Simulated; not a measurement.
**What a change does: single-point calculation on Ta**

System: Ta (Fm-3m, 1 atom in the cell).
Method of the first run: DFT PBE, scalar-relativistic, plane waves, PAW, no spin polarisation.

The structure derives from an entry of the Crystallography Open Database. Text and figures count atoms from 1; the logs count them from 0 in places.

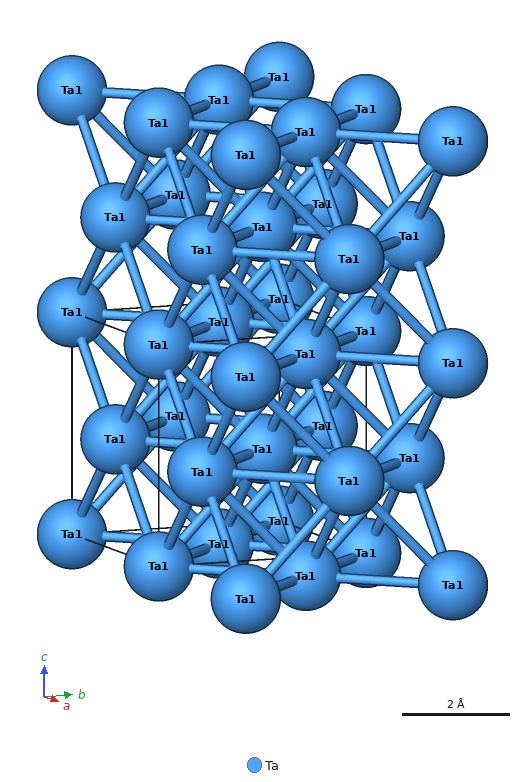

**Figure 1.** The structure (ball-and-stick view of the cell 4 times as large as that of the calculation, set on its symmetry axes, repeated 2 × 1 × 2, seen slightly off an axis; atoms are numbered from 1 in the order of the input). Near neighbours in the crystal (not all of them lie inside the picture): Ta has 12 Ta at 2.98 Å.

**The input, the first run**
```yaml
crystal:
  lattice:
    - [0.0, 2.11, 2.11]
    - [2.11, 0.0, 2.11]
    - [2.11, 2.11, 0.0]
  atoms:
    - { symbol: Ta, position: [0.0, 0.0, 0.0] }
basis:
  ecutwfc: 500
  fft_grid_basis: typed
kpoints:
  mp_grid: { grid: [14, 14, 14] }
hamiltonian:
  xc: pbe
scf:
  occupations: { method: gaussian, width: 0.05 }
output:
  forces: true
  stress: true
  eigenvalues: true
  bader: true
  write_density: true
  volumetric_format: npy
  elf: true
```

Launched with:
```bash
dft run input.yaml --threads 2 --pin off --max-ram 4096MiB --backend cpu --events-out ev --progress --plain --runs-dir out
```

Hardware: 2 threads of Intel Xeon (Granite Rapids), 32 GiB of memory available, shared host.

**Output, shortened to warnings, some set-up lines, iterations and results (the first run)**
```
Basis set: ecut = 500 eV, 531 PW (Γ), exchange–correlation on 48×48×48 points (8 copies of the dense FFT grid, shifted against one another)
Symmetry: 48 space group operations
k-points: 104 of 2744
Initial density: superposition of atomic densities (neutral atoms: chi_scale 0, normalization atom), corrected by the library's trained network
[...]
SCF iter   1: F=—  HF=-9932.011163 eV  |F-HF|=—  |Δ(HF+E_count)|=         —  Δρ=3.01e-3  dr2=6.62e-4  ethr=1.77e-3  ⟨swp⟩=6.1  Hψ=6735  notcnv=0
SCF iter   2: F=—  HF=-9932.011408 eV  |F-HF|=—  |Δ(HF+E_count)|=   2.46e-4  Δρ=1.61e-3  dr2=1.74e-4  ethr=5.09e-6  ⟨swp⟩=2.6  Hψ=2578  notcnv=0
SCF iter   3: F=—  HF=-9932.011547 eV  |F-HF|=—  |Δ(HF+E_count)|=   1.39e-4  Δρ=2.25e-4  dr2=3.97e-6  ethr=1.34e-6  ⟨swp⟩=2.0  Hψ=1346  notcnv=0
SCF iter   4: F=—  HF=-9932.011544 eV  |F-HF|=—  |Δ(HF+E_count)|=   3.29e-6  Δρ=8.04e-5  dr2=3.38e-7  ethr=3.05e-8  ⟨swp⟩=2.0  Hψ=1729  notcnv=0
SCF iter   5: F=-9932.011544 eV  HF=-9932.011544 eV  |F-HF|=1.33e-9  |Δ(HF+E_count)|=   1.21e-7  Δρ=9.19e-6  dr2=1.08e-8  ethr=2.60e-9  ⟨swp⟩=2.0  Hψ=1732  notcnv=0
SCF iter   6: F=-9932.011544 eV  HF=-9932.011544 eV  |F-HF|=7.39e-10  |Δ(HF+E_count)|=   1.86e-9  Δρ=5.09e-6  dr2=1.54e-9  ethr=8.32e-11  ⟨swp⟩=3.4  Hψ=4416  notcnv=0
SCF 1 converged in 6 iterations: F = -9932.011544 eV  dr2 = 1.54e-9
SCF converged after 6 iterations
Free energy (F): -9932.011544 eV
Harris-Foulkes:  -9932.011544 eV  (|F-HF|=7.39e-10)
Internal energy: -9932.010239 eV  (E = F + TS)
E sigma→0 (E₀):  -9932.010892 eV
Entropy (-TS):   -0.001304 eV (-1.304 meV/atom)
Fermi energy:    18.123424 eV
--- Per-component energies (eV) ---
  E_band       = -115.073998
  E_kinetic    = 364.844491
  E_local      = -571.268264  (includes V_loc(G=0)·N_el)
  E_nonlocal   = 14.168380
  E_hartree    = 196.621993
  E_xc         = -218.067981
  E_vxc        = -203.508807  (∫ρ·V_xc dr)
  E_paw        = -8396.336708  (= ΣΔE_a)
  E_vpaw       = -112.553756  (= ΣTr[D̂ρ^β])
  E_aug_tail   = 0.000083  (compensation charges beyond the density's cutoff)
  E_ewald      = -1321.972233
  E_smearing   = -0.001304  (= −TS)
  E_closure    = 0.000000  (closes the sum)
  Σ components = -9932.011544   (vs F -9932.011544, Δ=0.00e0)
--- Forces (eV/Å), atoms counted from 1 ---
  atom   1  Ta    -0.00000000    -0.00000000     0.00000000
  max |Σ_I F_I| component: 1.48e-31 eV/Å
--- Stress (GPa, compression-positive) ---
        0.345292       0.000000       0.000000
       -0.000000       0.345292       0.000000
        0.000000      -0.000000       0.345292
  P = ⅓ Tr σ = 0.3453 GPa (3.453 kbar)
--- Bader charges: 1 site ---
  site symbol  charge [e]  shift [e]
     0     Ta      0.0000     0.0000
  estimated error of the sums over rays = 5.1e-7 e
```

The input of the second run differs as follows (lines with − go, lines with + come):
```diff
+total_charge: -0.1
-  elf: true
```

What does this change do to the results?

The total energies belong to different systems, so their difference says nothing on which is more stable or more accurate. The pressure goes from 0.35 to −4.31 GPa. A charged cell is computed with a uniform neutralising background, so its energy and pressure depend on the cell and aren't those of a real crystal. The number of SCF iterations is the same.

**Output, shortened to warnings, some set-up lines, iterations and results (the second run)**
```
Basis set: ecut = 500 eV, 531 PW (Γ), exchange–correlation on 48×48×48 points (8 copies of the dense FFT grid, shifted against one another)
Symmetry: 48 space group operations
k-points: 104 of 2744
Initial density: superposition of atomic densities (neutral atoms scaled as one to the charged cell's electrons: chi_scale 0, normalization atom), corrected by the library's trained network
[...]
SCF iter   1: F=—  HF=-9930.207902 eV  |F-HF|=—  |Δ(HF+E_count)|=         —  Δρ=1.17e-2  dr2=2.84e-2  ethr=1.77e-3  ⟨swp⟩=6.0  Hψ=6671  notcnv=0
SCF iter   2: F=—  HF=-9930.194845 eV  |F-HF|=—  |Δ(HF+E_count)|=   1.31e-2  Δρ=2.27e-3  dr2=8.70e-4  ethr=2.17e-4  ⟨swp⟩=3.0  Hψ=2957  notcnv=0  defer=43
SCF iter   3: F=—  HF=-9930.194639 eV  |F-HF|=—  |Δ(HF+E_count)|=   2.06e-4  Δρ=4.95e-4  dr2=1.47e-5  ethr=6.64e-6  ⟨swp⟩=2.0  Hψ=1578  notcnv=0  defer=43
SCF iter   4: F=—  HF=-9930.194658 eV  |F-HF|=—  |Δ(HF+E_count)|=   1.95e-5  Δρ=4.27e-5  dr2=1.03e-7  ethr=1.12e-7  ⟨swp⟩=2.0  Hψ=1356  notcnv=0  defer=43
SCF iter   5: F=-9930.194658 eV  HF=-9930.194658 eV  |F-HF|=7.75e-10  |Δ(HF+E_count)|=   6.17e-8  Δρ=1.34e-5  dr2=1.00e-8  ethr=7.89e-10  ⟨swp⟩=2.5  Hψ=1811  notcnv=0  …
SCF iter   6: F=-9930.194658 eV  HF=-9930.194658 eV  |F-HF|=1.46e-11  |Δ(HF+E_count)|=   1.46e-9  Δρ=7.72e-7  dr2=4.16e-11  ethr=7.65e-11  ⟨swp⟩=2.9  Hψ=4007  notcnv=0
SCF 1 converged in 6 iterations: F = -9930.194658 eV  dr2 = 4.16e-11
SCF converged after 6 iterations
Free energy (F): -9930.194658 eV
Harris-Foulkes:  -9930.194658 eV  (|F-HF|=1.46e-11)
Internal energy: -9930.192962 eV  (E = F + TS)
E sigma→0 (E₀):  -9930.193810 eV
Entropy (-TS):   -0.001696 eV (-1.696 meV/atom)
Fermi energy:    18.203632 eV
--- Per-component energies (eV) ---
  E_band       = -113.248917
  E_kinetic    = 367.228136
  E_local      = -571.102906  (includes V_loc(G=0)·N_el)
  E_nonlocal   = 14.530663
  E_hartree    = 197.021921
  E_xc         = -219.265976
  E_vxc        = -205.060824  (∫ρ·V_xc dr)
  E_paw        = -8396.632650  (= ΣΔE_a)
  E_vpaw       = -112.887979  (= ΣTr[D̂ρ^β])
  E_aug_tail   = 0.000083  (compensation charges beyond the density's cutoff)
  E_ewald      = -1321.972233
  E_smearing   = -0.001696  (= −TS)
  E_closure    = 0.000000  (closes the sum)
  E_deformation_potential = -2.622385  (in the stress; not in F)
  Σ components = -9930.194658   (vs F -9930.194658, Δ=0.00e0)
--- Forces (eV/Å), atoms counted from 1 ---
  atom   1  Ta    -0.00000000    -0.00000000     0.00000000
  max |Σ_I F_I| component: 1.64e-31 eV/Å
--- Stress (GPa, compression-positive) ---
       -4.309941       0.000000      -0.000000
        0.000000      -4.309941       0.000000
        0.000000       0.000000      -4.309941
  P = ⅓ Tr σ = -4.3099 GPa (-43.099 kbar)
--- Bader charges: 1 site ---
  site symbol  charge [e]  shift [e]
     0     Ta     -0.1000     0.0000
  estimated error of the sums over rays = 5.1e-7 e
```

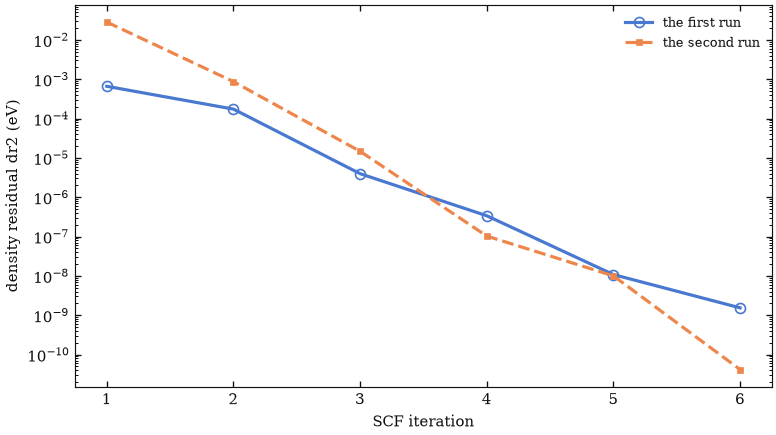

**Figure 2.** Convergence of the two runs: density residual dr2 against the SCF iteration. The first run takes 6 iterations in all, and the second run takes 6.

**The two runs side by side**

| quantity | the first run | the second run |
| --- | --- | --- |
| outcome | converged | converged |
| free energy per atom (eV) | −9932.0115 | −9930.1947 |
| energy per atom, smearing taken to zero (eV) | −9932.0109 | −9930.1938 |
| gap on the mesh (eV) | 0.00 | 0.00 |
| pressure (GPa) | 0.35 | −4.31 |
| largest force (eV/Å) | 0.000 | 0.000 |
| SCF iterations | 6 | 6 |
| irreducible k-points | 104 | 104 |
| plane waves at Γ | 531 | 531 |
| wall time (shared host) | 2.6 s | 2.5 s |

For both runs: Spin–orbit coupling is left out, which matters for Ta.
